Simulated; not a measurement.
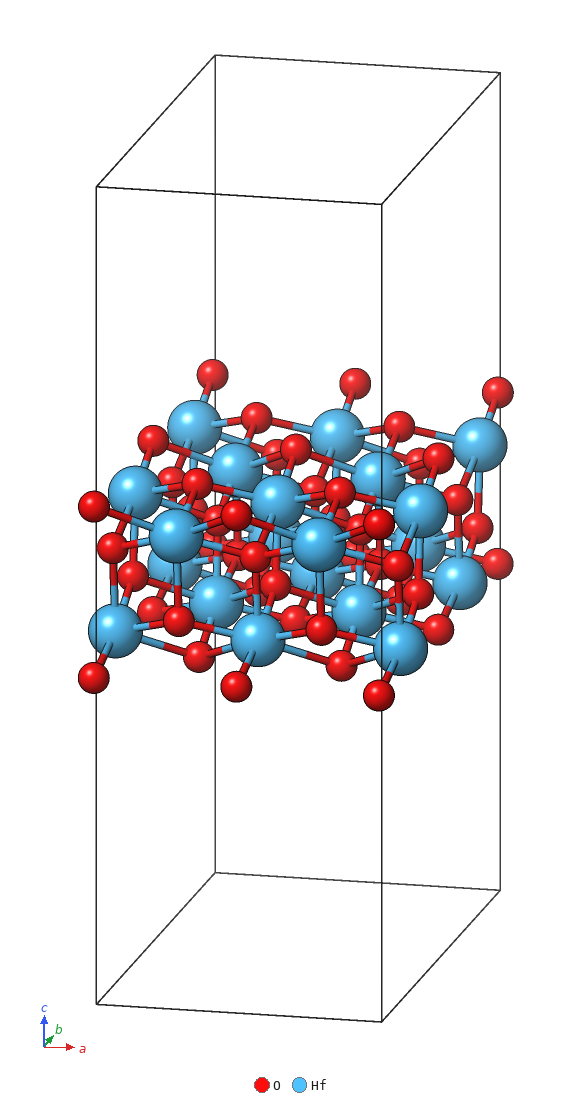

Crystal structure, ball-and-stick style, seen from the side at a slight tilt. The wireframe shows the simulation cell.

HfO₂, a = 7.17 Å, b = 12.65 Å, c = 20.74 Å, α = 90.00°, β = 90.00°, γ = 90.00°.

Method used: DFT PBE+D3(BJ), scalar-relativistic, plane waves, PAW. It ran with wavefunction cutoff 420 eV, k-grid 2×2×1, Gaussian smearing of 0.05 eV, no spin polarisation.

Question: How large a gap does the method give, if there is one?

Answer: An insulator at this level, with a gap of 3.81 eV on the k-mesh (the true edges may lie between mesh points, so the gap can be somewhat smaller).

It goes back to a structure based on an entry of the Materials Project, from which, or from its relaxed cell, a slab was cut. The atoms were relaxed in a fixed cell with the program, DFT PBE+D3(BJ), scalar-relativistic, plane waves, PAW, but for 24 held in place.

Some atoms or directions were held in place while the rest relaxed, and force components of up to 1.7 eV/Å remain.

Cost: the PBE+D3(BJ) relaxation behind this (48 atoms in its input) took 4.5 min on 8 threads of Arm Neoverse V2, with a peak memory of 10 GiB. The host was shared, so the time is rough. The program was a development build.
